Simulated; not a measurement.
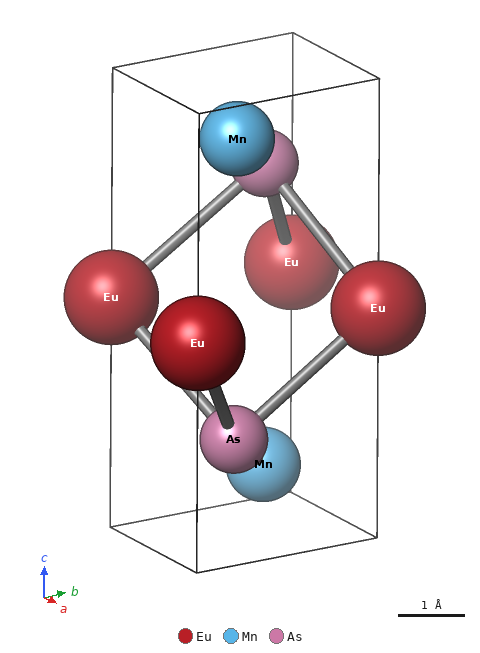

Ball-and-stick model, viewed slightly off an axis. One unit cell is framed, with atoms on its boundary repeated.

Unit-cell dimensions: a = 4.27 Å, b = 4.24 Å, c = 7.18 Å, α = 90.75°, β = 89.04°, γ = 121.07°.

Treated as bonds: As–Eu up to 3.86 Å, As–Mn up to 3.13 Å (cut-off distances).

### Find the formula by counting the atoms in the cell.

EuMn2As2. The cell holds 1 Eu, 2 Mn, 2 As, counting shared atoms by their share.

### Is the bonded network molecular, chain-like, layered or three-dimensional?

The bonds build a three-dimensional framework.

### Name the symmetric structure of which this is a distorted version.

It is a distorted form of a primitive hexagonal structure, space group P-3m1 (No. 164) within 0.25 Å: CaAl₂Si₂ type.

It goes back to a structure as deposited in the Crystallography Open Database. The cell was then strained or its atoms displaced on purpose. It was set up as input for a calculation with the program.

Run time: the PBE+U single point behind this (5 atoms in its input) was stopped at its time limit after 70 s of wall time on 4 threads of Arm Neoverse V2, with a peak memory of 1.5 GiB. The host was shared, so the time is rough. The program was a development build.
